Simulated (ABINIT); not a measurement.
Hubbard response calculation, with input and output: CoSi2 (part 3 of 3)

CoSi2 (Fm-3m, 3 atoms in the cell); Kohn-Sham DFT of a periodic cell, LDA, DFT+U, JTH PAW LDA v2.0, spin-polarised (ABINIT 10.8.3); cutoff 598.65 eV, 4×4×4 k-mesh, fermi-dirac of 0.05 eV, collinear spins. The structure derives from an entry of the Crystallography Open Database.

Geometry of the input (Å; fractional positions):
```
0.0000  2.6780  2.6780
2.6780  0.0000  2.6780
2.6780  2.6780  0.0000
Co 0.0000  0.0000  0.0000
Si 0.7500  0.7500  0.7500
Si 0.2500  0.2500  0.2500
```

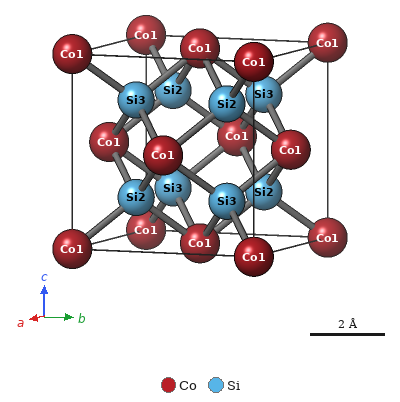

**Figure 1.** The input geometry (ball-and-stick view of the cell 4 times as large as that of the calculation, set on its symmetry axes, seen at an oblique angle; atoms are numbered from 1 in the order of the input). An atom can appear more than once, as a periodic image.

Points of doubt noted for this run: cell small for linear response; cutoff too low for stress; moments collapsed. The k-point mesh may be coarse for a cell of this size, so the results may not be converged.
